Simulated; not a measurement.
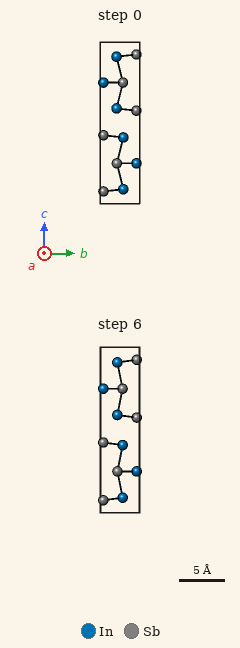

The structure of crystalline InSb (built on the database_63 type) before (top) and after (bottom) a relaxation, at one scale.

A ball-and-stick model of the cell of the calculation, seen along the a axis.

Case: structure listed in a database for this formula (Cmcm, No. 63).

These are results of DFT PBE, scalar-relativistic, plane waves, PAW, not measurements.

Input
```yaml
crystal:
  lattice:
    - [3.039144, -3.178598, 0.0]
    - [3.039144, 3.178598, 0.0]
    - [0.0, 0.0, 18.016548]
  atoms:
    - { symbol: In, position: [0.079671, 0.920329, 0.25] }
    - { symbol: In, position: [0.920329, 0.079671, 0.75] }
    - { symbol: In, position: [0.413844, 0.586156, 0.410231] }
    - { symbol: In, position: [0.586156, 0.413844, 0.910231] }
    - { symbol: In, position: [0.586156, 0.413844, 0.589769] }
    - { symbol: In, position: [0.413844, 0.586156, 0.089769] }
    - { symbol: Sb, position: [0.577243, 0.422757, 0.25] }
    - { symbol: Sb, position: [0.422757, 0.577243, 0.75] }
    - { symbol: Sb, position: [0.91876, 0.08124, 0.423926] }
    - { symbol: Sb, position: [0.08124, 0.91876, 0.923926] }
    - { symbol: Sb, position: [0.08124, 0.91876, 0.576074] }
    - { symbol: Sb, position: [0.91876, 0.08124, 0.076074] }
basis:
  ecutwfc: 420
kpoints:
  mp_grid: { grid: [8, 8, 2] }
hamiltonian:
  xc: pbe
scf:
  occupations: { method: gaussian, width: 0.1 }
output:
  forces: true
  stress: true
  eigenvalues: true
relax:
  adjacent_minimum: "off"
  f_tol: 0.01
  max_steps: 80
  cell: { stress_tol: 0.05 }
```

Command:
```bash
dft run input.yaml --threads 1 --pin off --max-ram 2560MiB --backend cpu --events-out ev --progress --plain --runs-dir out
```

Question: Describe what moved and what it gained.

Answer: The largest moves relative to the cell, 0.11 Å, are those of In3, In4, In5 and In6. In5 goes roughly along [−1 1 0]. Largest moves by element: In 0.11 Å, Sb 0.08 Å. Cell: a = b 4.398 → 4.369 Å (−0.7 %), c 18.017 → 18.445 Å (+2.4 %), γ 92.6° → 91.4°. Volume +1.1 %. Among the contacts that change: In3–Sb9 3.219 → 3.147 Å, In1–Sb7 3.163 → 3.106 Å, In1–Sb7 (another image) 3.194 → 3.147 Å, In1–Sb12 3.296 → 3.335 Å. Among the angles between lasting bonds that change: In4–Sb8–In5 140.4° → 147.8°, In1–Sb9–Sb11 141.3° → 148.0°, Sb9–In1–Sb12 143.8° → 150.1°. The space group stays Cmcm (No. 63). The energy falls by 2.9 meV per atom in 5 accepted moves (6 points after the start). The largest force component goes from 0.055 to 0.0056 eV/Å. Pressure: −0.04 GPa at the start and 0.02 GPa at the end. The SCF was repeated once at an unchanged geometry on a basis and grid sized afresh for the cell, which shifted the energy by 0.1 meV per atom at most. Cost: 5.7 min on 1 thread of Intel(R) Xeon(R) 6975P-C (Granite Rapids), with other jobs on the host, peak memory 1.3 GiB.
